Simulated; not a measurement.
## Two runs on Cu

System: Cu (1 atom in the cell).
Method of the first run: DFT, PBE, dispersion d3bj, plane waves, PAW, PAW set soft_1, no spin polarisation.

The structure derives from an entry of the Crystallography Open Database. Text and figures count atoms from 1; the logs count them from 0 in places.

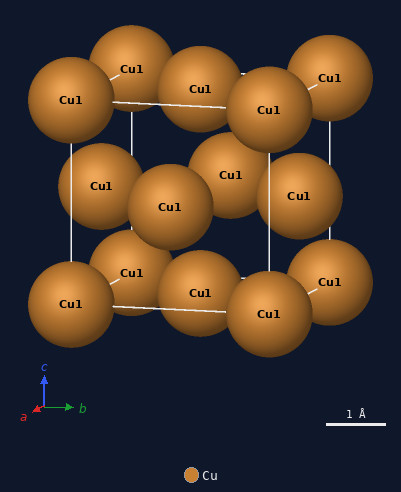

Fig. 1: The structure as given in the input (spheres-only view of the cell 4 times as large as that of the calculation, set on its symmetry axes, seen slightly off an axis; atoms are numbered from 1 in the order of the input). An atom can appear more than once, as a periodic image.

The input, the first run:
```yaml
crystal:
  lattice:
    - [0.0, 1.7811414531, 1.7811414531]
    - [1.7811414531, 0.0, 1.7811414531]
    - [1.7811414531, 1.7811414531, 0.0]
  atoms:
    - { symbol: Cu, position: [0.0, 0.0, 0.0] }
basis:
  ecutwfc: 420
kpoints:
  mp_grid: { grid: [20, 20, 20] }
hamiltonian:
  xc: pbe
  pseudopotentials: { kind: paw, paw: { folder: soft_1 } }
  dispersion: d3bj
scf:
  occupations: { method: gaussian, width: 0.1 }
  convergence: { dr2_threshold: 1.0e-09 }
output:
  forces: true
  eigenvalues: true
  stress: true
```

Command:
```bash
dft run input.yaml --threads 4 --pin off --max-ram 12288MiB --backend cpu --events-out ev --progress --plain --runs-dir out
```

Hardware: 4 threads of Arm Neoverse V2, 24 GiB of memory available, shared host.

Output, shortened to warnings, some set-up lines, iterations and results (the first run):
```
Warning: output.stress: scf.convergence.dr2_threshold = 1e-9 eV is looser than the 1e-10 eV advised for a printed stress (1e-10 eV for each atom of the cell: 1). What an SCF threshold leaves in a stress goes as its square root, and in the free energy as the threshold itself, and one threshold admits the most on a small cell: of the crystals measured, under no hybrid functional and no lock of the …
Basis set: ecut = 420 eV, 229 PW (Γ), exchange–correlation on 36×36×36 points (8 copies of the dense FFT grid, shifted against one another)
Symmetry: 48 space group operations
k-points: 256 of 8000
Initial density: superposition of atomic densities (chi_scale 0.1, normalization cell)
[...]
SCF iter   1: F=—  HF=-6626.710476 eV  |F-HF|=—  |Δ(HF+E_count)|=         —  Δρ=2.74e-1  dr2=5.02e0  ethr=3.10e-3  ⟨swp⟩=5.0  Hψ=17470  notcnv=0
SCF iter   2: F=—  HF=-6625.793411 eV  |F-HF|=—  |Δ(HF+E_count)|=   9.17e-1  Δρ=3.08e-2  dr2=8.30e-2  ethr=3.10e-3  ⟨swp⟩=2.8  Hψ=8930  notcnv=0  defer=90
SCF iter   3: F=—  HF=-6625.781431 eV  |F-HF|=—  |Δ(HF+E_count)|=   1.20e-2  Δρ=1.89e-2  dr2=2.78e-2  ethr=4.37e-4  ⟨swp⟩=1.3  Hψ=4931  notcnv=0  defer=90
SCF iter   4: F=—  HF=-6625.778458 eV  |F-HF|=—  |Δ(HF+E_count)|=   2.97e-3  Δρ=1.06e-3  dr2=5.94e-5  ethr=1.46e-4  ⟨swp⟩=1.0  Hψ=3481  notcnv=0  defer=90
SCF iter   5: F=—  HF=-6625.778508 eV  |F-HF|=—  |Δ(HF+E_count)|=   4.98e-5  Δρ=9.87e-5  dr2=2.49e-7  ethr=3.13e-7  ⟨swp⟩=2.0  Hψ=4838  notcnv=0  defer=90
SCF iter   6: F=—  HF=-6625.778508 eV  |F-HF|=—  |Δ(HF+E_count)|=   1.32e-7  Δρ=3.68e-5  dr2=1.01e-7  ethr=1.31e-9  ⟨swp⟩=2.0  Hψ=5929  notcnv=0  defer=90
SCF iter   7: F=-6625.778508 eV  HF=-6625.778508 eV  |F-HF|=7.37e-11  |Δ(HF+E_count)|=   1.96e-8  Δρ=9.11e-7  dr2=4.95e-11  ethr=5.26e-12  ⟨swp⟩=4.5  Hψ=14120  notcnv=0
SCF 1 converged in 7 iterations: F = -6625.778508 eV  dr2 = 4.95e-11
SCF converged after 7 iterations
Free energy (F): -6625.778508 eV
Harris-Foulkes:  -6625.778508 eV  (|F-HF|=7.37e-11)
Internal energy: -6625.777197 eV  (E = F + TS)
E sigma→0 (E₀):  -6625.777852 eV
Entropy (-TS):   -0.001310 eV (-1.310 meV/atom)
Fermi energy:    17.283716 eV
--- Per-component energies (eV) ---
  E_band       = -351.506423
  E_kinetic    = 262.683190
  E_local      = -4422.642463  (includes V_loc(G=0)·N_el)
  E_nonlocal   = 889.298494
  E_hartree    = 1874.768235
  E_xc         = -69.434221
  E_vxc        = -89.685127  (∫ρ·V_xc dr)
  E_paw        = -1814.603920  (= ΣΔE_a)
  E_vpaw       = -740.697203  (= ΣTr[D̂ρ^β])
  E_aug_tail   = 0.000825  (compensation charges beyond the density's cutoff)
  E_ewald      = -3345.236868
  E_disp       = -0.610469  (pairwise vdW)
  E_smearing   = -0.001310  (= −TS)
  E_closure    = 0.000000  (closes the sum)
  Σ components = -6625.778508   (vs F -6625.778508, Δ=0.00e0)
--- Forces (eV/Å), atoms counted from 1 ---
  atom   1  Cu    -0.00000000     0.00000000    -0.00000000
  max |Σ_I F_I| component: 1.89e-31 eV/Å
--- Stress (GPa, compression-positive) ---
        0.031848       0.000000      -0.000000
        0.000000       0.031848      -0.000000
        0.000000       0.000000       0.031848
  P = ⅓ Tr σ = 0.0318 GPa (0.318 kbar)
```

For the second run the input was changed thus:
```diff
-    - [0.0, 1.7811414531, 1.7811414531]
-    - [1.7811414531, 0.0, 1.7811414531]
-    - [1.7811414531, 1.7811414531, 0.0]
+    - [0.0, 1.8075, 1.8075]
+    - [1.8075, 0.0, 1.8075]
+    - [1.8075, 1.8075, 0.0]
-  mp_grid: { grid: [20, 20, 20] }
+  mp_grid: { grid: [8, 8, 8] }
-  convergence: { dr2_threshold: 1.0e-09 }
```

Predict how the results change.

With the same functional and potentials, the second run lies 43.1 meV per atom higher (other lines of the input change too). The pressure goes from 0.03 to −5.72 GPa. The volume per atom goes from 11.30 to 11.81 Å³. The number of SCF iterations is the same. The irreducible k-points go from 256 to 29. The plane waves at Γ go from 229 to 259.

Output, shortened to warnings, some set-up lines, iterations and results (the second run):
```
Basis set: ecut = 420 eV, 259 PW (Γ), exchange–correlation on 36×36×36 points (8 copies of the dense FFT grid, shifted against one another)
Symmetry: 48 space group operations
k-points: 29 of 512
Initial density: superposition of atomic densities (chi_scale 0.1, normalization cell)
[...]
SCF iter   1: F=—  HF=-6626.650019 eV  |F-HF|=—  |Δ(HF+E_count)|=         —  Δρ=2.69e-1  dr2=5.12e0  ethr=3.10e-3  ⟨swp⟩=4.8  Hψ=1938  notcnv=0
SCF iter   2: F=—  HF=-6625.758387 eV  |F-HF|=—  |Δ(HF+E_count)|=   8.92e-1  Δρ=5.12e-2  dr2=2.17e-1  ethr=3.10e-3  ⟨swp⟩=2.7  Hψ=970  notcnv=0  defer=9
SCF iter   3: F=—  HF=-6625.736974 eV  |F-HF|=—  |Δ(HF+E_count)|=   2.14e-2  Δρ=1.91e-2  dr2=2.85e-2  ethr=1.14e-3  ⟨swp⟩=1.2  Hψ=555  notcnv=0  defer=9
SCF iter   4: F=—  HF=-6625.735343 eV  |F-HF|=—  |Δ(HF+E_count)|=   1.63e-3  Δρ=9.62e-4  dr2=3.22e-5  ethr=1.50e-4  ⟨swp⟩=1.0  Hψ=421  notcnv=0  defer=9
SCF iter   5: F=—  HF=-6625.735429 eV  |F-HF|=—  |Δ(HF+E_count)|=   8.52e-5  Δρ=2.22e-4  dr2=4.15e-6  ethr=1.69e-7  ⟨swp⟩=2.0  Hψ=557  notcnv=0  defer=9
SCF iter   6: F=—  HF=-6625.735426 eV  |F-HF|=—  |Δ(HF+E_count)|=   2.82e-6  Δρ=2.94e-5  dr2=5.54e-8  ethr=5.26e-10  ⟨swp⟩=4.3  Hψ=1624  notcnv=0
SCF iter   7: F=-6625.735426 eV  HF=-6625.735426 eV  |F-HF|=1.09e-11  |Δ(HF+E_count)|=   1.07e-8  Δρ=1.75e-6  dr2=1.96e-10  ethr=2.92e-10  ⟨swp⟩=3.0  Hψ=1058  notcnv=0
SCF 1 converged in 7 iterations: F = -6625.735426 eV  dr2 = 1.96e-10
SCF converged after 7 iterations
Free energy (F): -6625.735426 eV
Harris-Foulkes:  -6625.735426 eV  (|F-HF|=1.09e-11)
Internal energy: -6625.732239 eV  (E = F + TS)
E sigma→0 (E₀):  -6625.733832 eV
Entropy (-TS):   -0.003187 eV (-3.187 meV/atom)
Fermi energy:    16.295345 eV
--- Per-component energies (eV) ---
  E_band       = -367.002704
  E_kinetic    = 261.843710
  E_local      = -4504.713735  (includes V_loc(G=0)·N_el)
  E_nonlocal   = 889.989797
  E_hartree    = 1908.259637
  E_xc         = -69.014593
  E_vxc        = -89.117184  (∫ρ·V_xc dr)
  E_paw        = -1815.061248  (= ΣΔE_a)
  E_vpaw       = -741.524397  (= ΣTr[D̂ρ^β])
  E_aug_tail   = 0.001029  (compensation charges beyond the density's cutoff)
  E_ewald      = -3296.453696
  E_disp       = -0.583139  (pairwise vdW)
  E_smearing   = -0.003187  (= −TS)
  E_closure    = 0.000000  (closes the sum)
  Σ components = -6625.735426   (vs F -6625.735426, Δ=0.00e0)
--- Forces (eV/Å), atoms counted from 1 ---
  atom   1  Cu    -0.00000000     0.00000000     0.00000000
  max |Σ_I F_I| component: 3.70e-32 eV/Å
--- Stress (GPa, compression-positive) ---
       -5.715289       0.000000      -0.000000
        0.000000      -5.715289      -0.000000
       -0.000000       0.000000      -5.715289
  P = ⅓ Tr σ = -5.7153 GPa (-57.153 kbar)
```

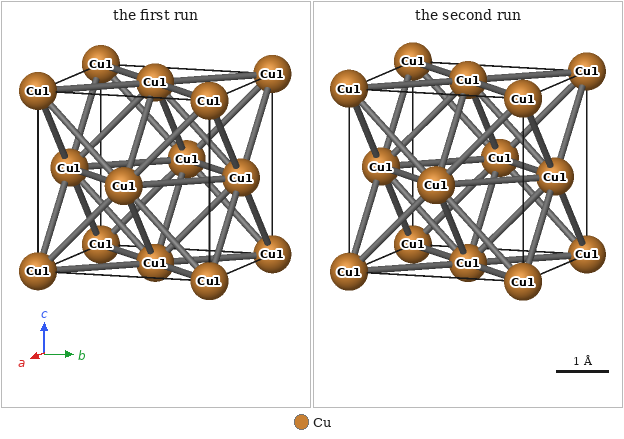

Fig. 2: The two input geometries at one scale (ball-and-stick view of the cell 4 times as large as that of the calculation, set on its symmetry axes, seen slightly off an axis). The atoms keep their places relative to the cell (all moves are under 0.005 Å). The volume changes by +4.5 %, with a = b = c 3.562 → 3.615 Å (+1.5 %). Among the contacts that change: Cu1–Cu1 2.519 → 2.556 Å.

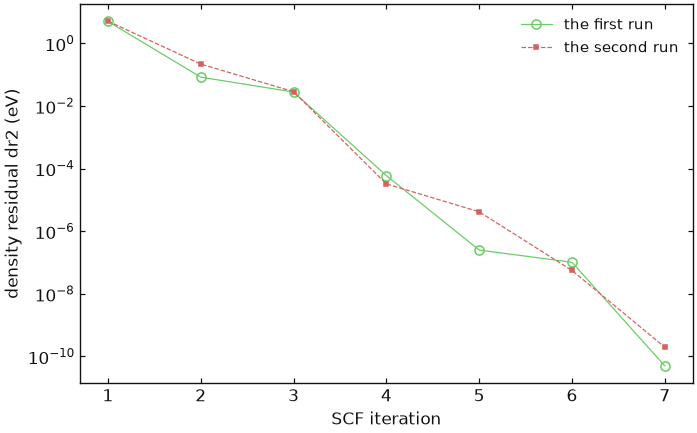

Fig. 3: Convergence of the two runs: density residual dr2 against the SCF iteration. The first run takes 7 iterations in all, and the second run takes 7.

The two runs side by side:

| quantity | the first run | the second run |
| --- | --- | --- |
| outcome | converged | converged |
| free energy per atom (eV) | −6625.7785 | −6625.7354 |
| energy per atom, smearing taken to zero (eV) | −6625.7779 | −6625.7338 |
| gap on the mesh (eV) | 0.00 | 0.00 |
| pressure (GPa) | 0.03 | −5.72 |
| volume per atom (Å³) | 11.30 | 11.81 |
| largest force (eV/Å) | 0.000 | 0.000 |
| SCF iterations | 7 | 7 |
| irreducible k-points | 256 | 29 |
| plane waves at Γ | 229 | 259 |

For the first run: Warnings: the SCF threshold is looser than advised for the printed stress. For the second run: The cell is under a tension of 5.7 GPa at this level, so it is not at its volume of zero pressure.
